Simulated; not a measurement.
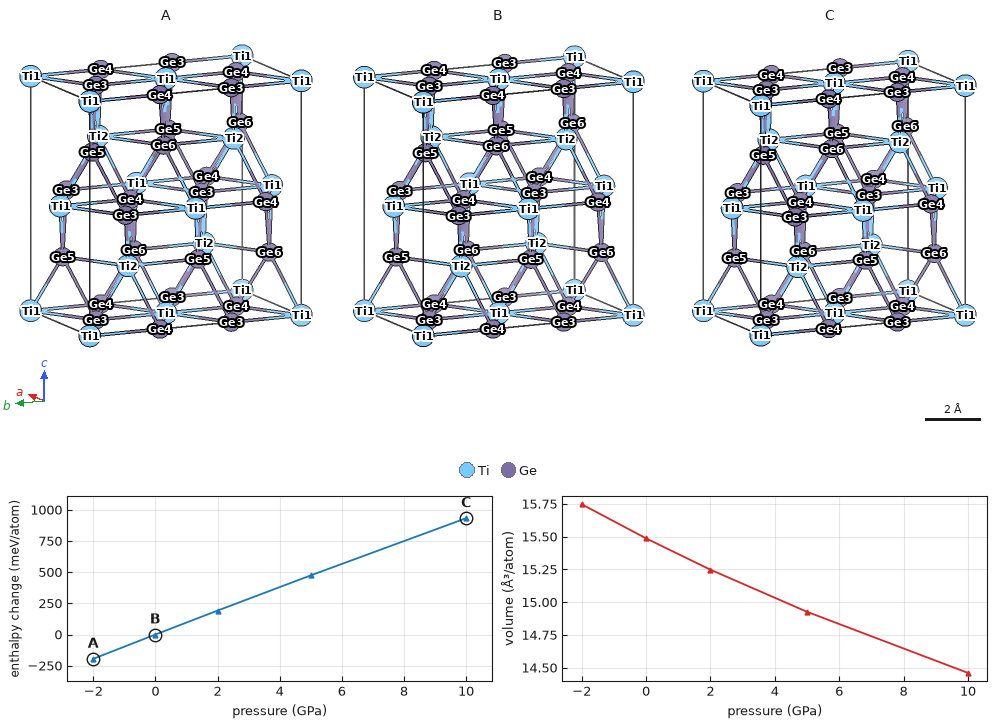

Members of a series of calculations on crystalline TiGe2 (set up in Fddd), marked on the first curve. A ball-and-stick model of the conventional cell (4 times the calculation's cell), seen from a free direction. Lengths and directions refer to the drawn axes.

Computed with DFT PBEsol, scalar-relativistic, plane waves, PAW. (plane-wave cutoff 420 eV; k-point mesh 10 × 10 × 10; occupations gaussian; smearing width 0.1 eV; no spin polarisation)

### Describe the series.

The structure is relaxed at several pressures. A (pressure −2.0 GPa): enthalpy change −195 meV/atom, volume 15.75 Å³ per atom. B (pressure 0.0 GPa): enthalpy change 0.0 meV/atom, volume 15.49 Å³ per atom. C (pressure 10.0 GPa): enthalpy change 932 meV/atom, volume 14.46 Å³ per atom. The rest compares A with C. Cell: a 5.024 → 4.869 Å (−3.1 %), b 8.582 → 8.301 Å (−3.3 %), c 8.766 → 8.587 Å (−2.0 %). Volume −8.2 %. Among the bonded contacts that change: Ge–Ti 2.898 → 2.804 Å, Ge–Ti 2.845 → 2.758 Å, Ge–Ge 2.634 → 2.568 Å.

Run times: 5 of the runs behind this (inputs of 6 atoms) took 3.3 to 6.5 min of wall time each (median 3.8 min), on one thread of Arm Neoverse V1 or Intel Xeon Platinum 8259CL (Skylake/Cascade Lake). For example: PBEsol cell relaxation, 6.5 min. The hosts were shared, and the program was a development build.
